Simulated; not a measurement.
```
Cu O
1.0
     4.16094    0.00000    0.00000
     0.00000    4.16094    0.00000
     0.00000    0.00000    3.88764
Cu O
3 3
Direct
  0.50000 0.00000 0.50000
  0.00000 0.50000 0.50000
  0.00000 0.00000 0.00000
  0.00000 0.00000 0.50000
  0.50000 0.00000 0.00000
  0.00000 0.50000 0.00000
```

Space group P4/mmm; a cell that goes back to a database of computed crystals (as listed there, or changed since), not necessarily the ambient phase; the program warned that the cutoff is below the recommended one.

Computed with an electronic-structure code, Kohn-Sham DFT of a periodic cell, PBE, built-in PAW.

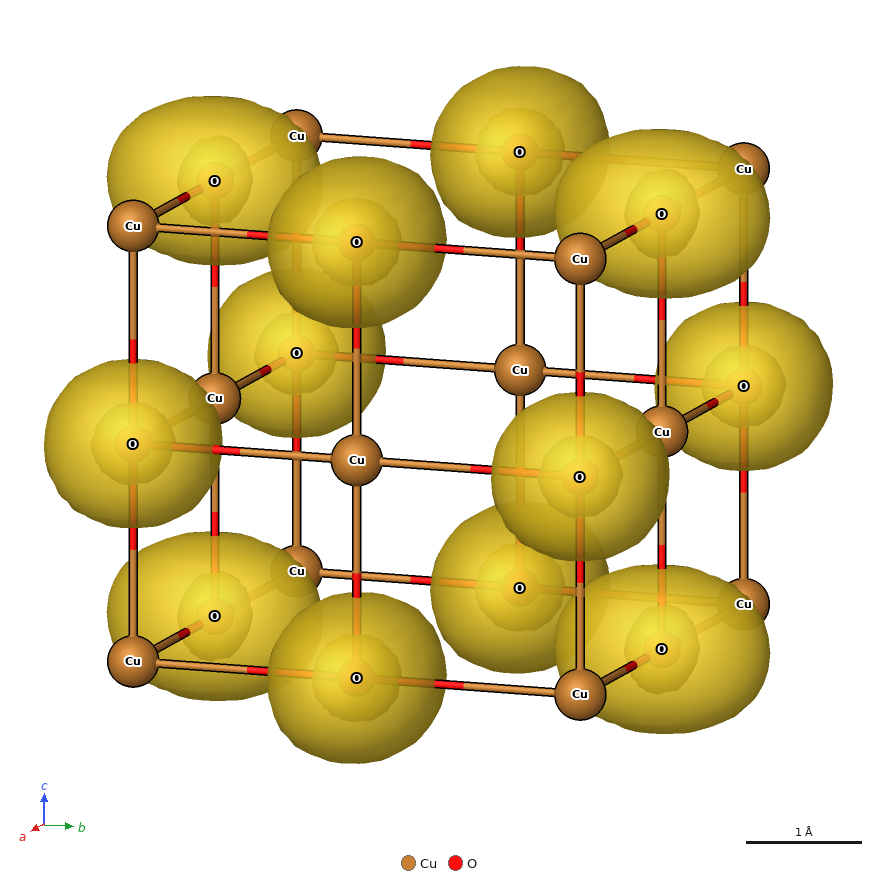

CuO. Isosurface of the ELF at 0.7 (yellow), seen slightly off an axis. Only the valence region is drawn (cores and ρ < 0.01 e/Å³ removed). Sticks mark near contacts.

Core electrons are frozen (PAW), and the valence fields are smoothed inside the atomic spheres.

### What do the ELF domains correspond to?

The surface consists of three regions wrapped around O (the valence shell of each), counted in one cell of 6 atoms. Any copies at cell faces, edges or corners count once. Along the contacts the grid gives the following. Cu–O (1.94 Å): the ELF peaks at about 0.80 in the valence shell of O, 0.6 Å from its nucleus, and is about 0.20 at the midpoint (no localised pair shows between them). Cu–O (2.08 Å): the ELF peaks at about 0.85 in the valence shell of O, 0.6 Å from its nucleus, and is about 0.15 at the midpoint (no localised pair shows between them).

Run time: the PBE single point behind this (6 atoms in its input) took 4.2 s on 2 threads of Arm Neoverse V1, with a peak memory of 0.35 GiB. The command was `dft run input.yaml --threads 2 --pin off --max-ram 5632MiB --backend cpu --events-out ev --progress --plain --runs-dir out`. The host was shared, so the time is rough. The program was a development build.
